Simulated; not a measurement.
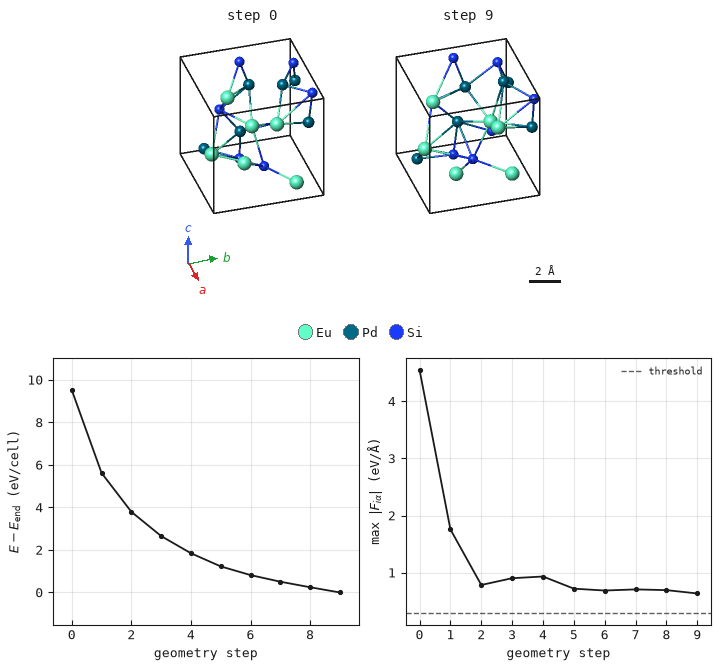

First and last geometry of a relaxation of an amorphous cell of composition EuSiPd (coarse preliminary run), with the history of the run. The picture is a ball-and-stick view of the cell of the calculation (origin shifted), seen from a free direction.

Theory: DFT PBEsol, scalar-relativistic, plane waves, PAW.

Input file:
```yaml
crystal:
  lattice:
    - [7.6151448876, 0.0, 0.0]
    - [0.0, 7.6151448876, 0.0]
    - [0.0, 0.0, 7.6151448876]
  atoms:
    - { symbol: Eu, position: [0.867811532, 0.7338947486, 0.68573706], spin: 7.38 }
    - { symbol: Eu, position: [0.5249596897, 0.3887973657, 0.814371989], spin: 7.38 }
    - { symbol: Eu, position: [0.4878480738, 0.2561585299, 0.2299989856], spin: 7.38 }
    - { symbol: Eu, position: [0.5100460477, 0.6160540193, 0.4679477402], spin: 7.38 }
    - { symbol: Eu, position: [0.9684998018, 0.8814432687, 0.1197308838], spin: 7.38 }
    - { symbol: Eu, position: [0.8718872804, 0.4367307977, 0.3415920018], spin: 7.38 }
    - { symbol: Pd, position: [0.1896463315, 0.1046417421, 0.6497992671] }
    - { symbol: Pd, position: [0.6053607833, 0.8649261462, 0.9082247983] }
    - { symbol: Pd, position: [0.2338048073, 0.6723421792, 0.7150689149] }
    - { symbol: Pd, position: [0.7405171747, 0.0601052406, 0.5658577487] }
    - { symbol: Pd, position: [0.2260407936, 0.5957337347, 0.2408811937] }
    - { symbol: Pd, position: [0.0179266072, 0.3313051092, 0.9835390838] }
    - { symbol: Si, position: [0.2001450624, 0.4158185605, 0.4863148393] }
    - { symbol: Si, position: [0.2958247217, 0.8947421422, 0.3149992313] }
    - { symbol: Si, position: [0.2991454772, 0.0582343087, 0.9084947373] }
    - { symbol: Si, position: [0.617445062, 0.6929642214, 0.1053721236] }
    - { symbol: Si, position: [0.7753367196, 0.0841197079, 0.8883379209] }
    - { symbol: Si, position: [0.2377851079, 0.5860806141, 0.9712542644] }
basis:
  ecutwfc: 420
kpoints:
  mp_grid: { grid: [1, 1, 1] }
hamiltonian:
  xc: pbesol
scf:
  occupations: { method: gaussian, width: 0.1 }
  lower_state_search: "off"
  convergence: { dr2_threshold: 0.0001 }
output:
  forces: true
  stress: false
  eigenvalues: true
  populations: true
magnetization:
  spin_polarized: true
relax:
  adjacent_minimum: "off"
  f_tol: 0.3
  max_steps: 10
```

Command:
```bash
dft run input.yaml --threads 8 --pin off --max-ram 14336MiB --backend cpu --events-out ev --progress --plain --runs-dir out
```

### Did the run converge, and what did it change?

The relaxation stopped without meeting its thresholds, so the last structure isn't shown to be converged. It used up its limit of 10 steps. Over 9 geometry steps the energy falls by 9.517 eV per cell of the calculation. The largest force component goes from 4.5 to 0.64 eV/Å. The atom that moves furthest is Eu4 (1.53 Å roughly along [1 3 1]). By element the largest moves are Eu 1.53 Å, Pd 0.82 Å, Si 0.82 Å. The cell stays as it was. Among the contacts that change: Eu3–Eu4 3.290 → 4.807 Å, Eu4–Si13 2.813 → 4.273 Å, Eu4–Eu6 3.222 → 4.512 Å, Eu2–Eu4 3.157 → 4.354 Å. New bonds form, among them: Eu1–Pd7 (3.75 → 3.12 Å), Eu2–Pd12 (4.09 → 3.28 Å), Eu2–Pd8 (4.10 → 3.25 Å), Eu3–Pd12 (4.08 → 3.28 Å). Bonds break, among them: Eu4–Si13 (2.81 → 4.27 Å). Bond angles that change, for instance: Eu4–Pd9–Si13 61.6° → 104.9°, Pd8–Si15–Pd12 164.0° → 123.2°, Eu4–Si16–Pd8 145.6° → 105.0°. The run took 53 s on 8 threads of Arm Neoverse V1, on a shared host, peak memory 0.84 GiB.

```tsv
step	E − E(0), meV/atom	largest force component, eV/Å
0	0.00	4.5490
1	-216.53	1.7577
2	-318.00	0.7850
3	-381.36	0.9035
4	-426.24	0.9332
5	-460.61	0.7205
6	-483.29	0.6879
7	-500.59	0.7076
8	-515.09	0.6948
9	-528.72	0.6363
```

Limits of the set-up: the periodic images lie only 7.6 Å apart, so the values are limited by the cell's size; 4f states are treated without a Hubbard U.
